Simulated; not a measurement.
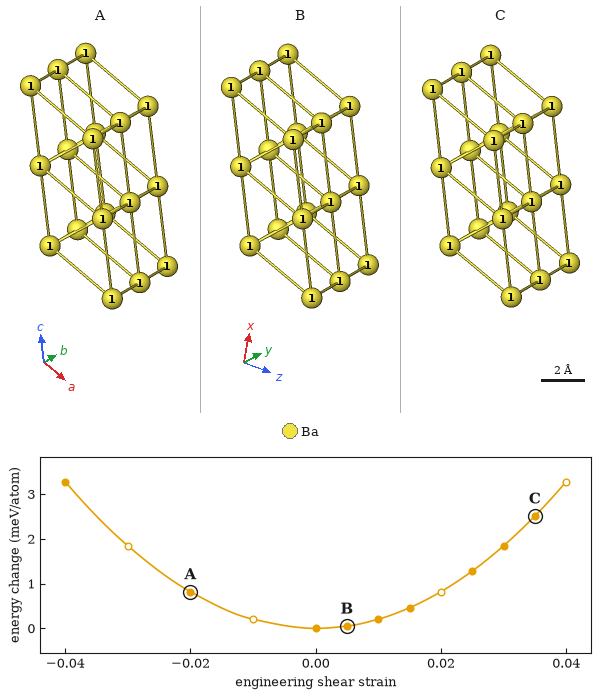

Energy scan for crystalline Ba (Im-3m), in which the cell is strained in shear in the xz plane, with the atoms kept at their fractional coordinates. x, y and z are the Cartesian axes of the input. The lettered frames are marked on the plot. Hollow markers are points alike by symmetry, not computed again. A ball-and-stick model of the cell of the calculation, repeated 1 × 2 × 2 with one cell outlined, seen slightly off an axis.

Level of theory: DFT PBE, scalar-relativistic, plane waves, PAW. Settings: plane-wave cutoff 420 eV; k-point mesh 18 × 18 × 18; occupations gaussian; smearing width 0.15 eV; no spin polarisation. Energies (free energies at the smearing named) are counted from the relaxed crystal.

> Describe the profile.

Of the computed points the lowest is at the strain 0.00, 0.00 meV/atom. At the ends of the scan the energy is 3.28 meV/atom (−0.04) and 3.28 meV/atom (0.04). The curvature at zero strain, (1/V) d²E/dε², is about 10 GPa; it is C₅₅ with clamped ions. The distortion takes the space group from Im-3m to Fmmm. At the strain −0.04 the cell of the drawing goes a 4.348 → 4.406 Å, b 4.348 → 4.290 Å, c 4.348 → 4.406 Å, β 109.5° → 110.5°.

The computed points:

```tsv
engineering shear strain	energy change (meV/atom)
−0.040	3.28
−0.030	1.85
−0.020	0.82
−0.010	0.21
0.000	0.00
0.005	0.05
0.010	0.21
0.015	0.46
0.020	0.82
0.025	1.28
0.030	1.85
0.035	2.51
0.040	3.28
```

Points that are alike by symmetry were computed once.

Run times: 9 of the runs behind this (PBE single point) took 4.8 to 30 s of wall time each (median 22 s), on one thread (processor not recorded). The program was a development build.
